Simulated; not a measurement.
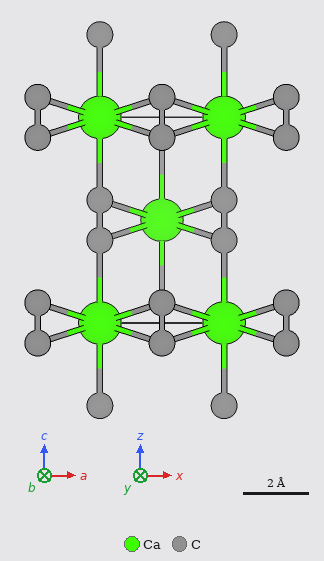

Energy scan for crystalline CaC2 (I4/mmm), in which the ratio of the cell's length along z to its lengths across, counted as 1 for the reference, is changed at fixed volume (a c/a path), with the atoms kept at their fractional coordinates. x, y and z are the Cartesian axes of the input. The picture shows the reference cell. The picture is a ball-and-stick view of the conventional cell (2 times the calculation's cell), seen along the b axis. Lengths and directions refer to the drawn axes.

These are results of an electronic-structure code, DFT PBE, scalar-relativistic, plane waves, PAW, not measurements. Settings: plane-wave cutoff 420 eV; k-point mesh 12 × 12 × 12; occupations gaussian; smearing width 0.05 eV; no spin polarisation. Energies (free energies at the smearing named) are counted from the cell as listed in its source, which wasn't relaxed.

Input
```yaml
crystal:
  lattice:
    - [-1.9342985994, 1.9342985994, 3.2021112425]
    - [1.9342985994, -1.9342985994, 3.2021112425]
    - [1.9342985994, 1.9342985994, -3.2021112425]
  atoms:
    - { symbol: Ca, position: [0.0, 0.0, 0.0] }
    - { symbol: C, position: [0.59789272, 0.59789272, 0.0] }
    - { symbol: C, position: [0.40210728, 0.40210728, 0.0] }
basis:
  ecutwfc: 420
kpoints:
  mp_grid: { grid: [12, 12, 12] }
hamiltonian:
  xc: pbe
scf:
  occupations: { method: gaussian, width: 0.05 }
output:
  forces: true
  stress: true
  eigenvalues: true
```

Launched with:
```bash
dft run input.yaml --threads 1 --pin off --max-ram 1228MiB --backend cpu --events-out ev --progress --plain --runs-dir out
```

> What energies does the calculation give (the relative ratio: 0.80, 0.85, 0.92, 0.96, 1.00, 1.05, 1.10, 1.20, 1.30)?

| axial ratio over its reference value | E − E(ref) (meV/atom) |
| --- | --- |
| 0.80 | 866 |
| 0.85 | 433 |
| 0.92 | 107 |
| 0.96 | 26 |
| 1.00 | 0 |
| 1.05 | 26 |
| 1.10 | 101 |
| 1.20 | 341 |
| 1.30 | 649 |

Of the computed points the lowest is at the relative ratio 1.00, 0 meV/atom. The end points stand at 866 meV/atom (0.80) and 649 meV/atom (1.30). The unrelaxed reference is under a pressure of 1.0 GPa. The distortion keeps the space group I4/mmm. At the relative ratio 1.30 the cell of the drawing goes a 3.869 → 3.545 Å, b 3.869 → 3.545 Å, c 6.404 → 7.628 Å. The band gap on the mesh, 1.34 eV in the reference, closes at 1.30.

Cost: 9 of the runs behind this (PBE single point; inputs of 3 atoms) took 6.1 to 8.5 s of wall time each (median 6.8 s), on one thread (processor not recorded). The program was a development build.
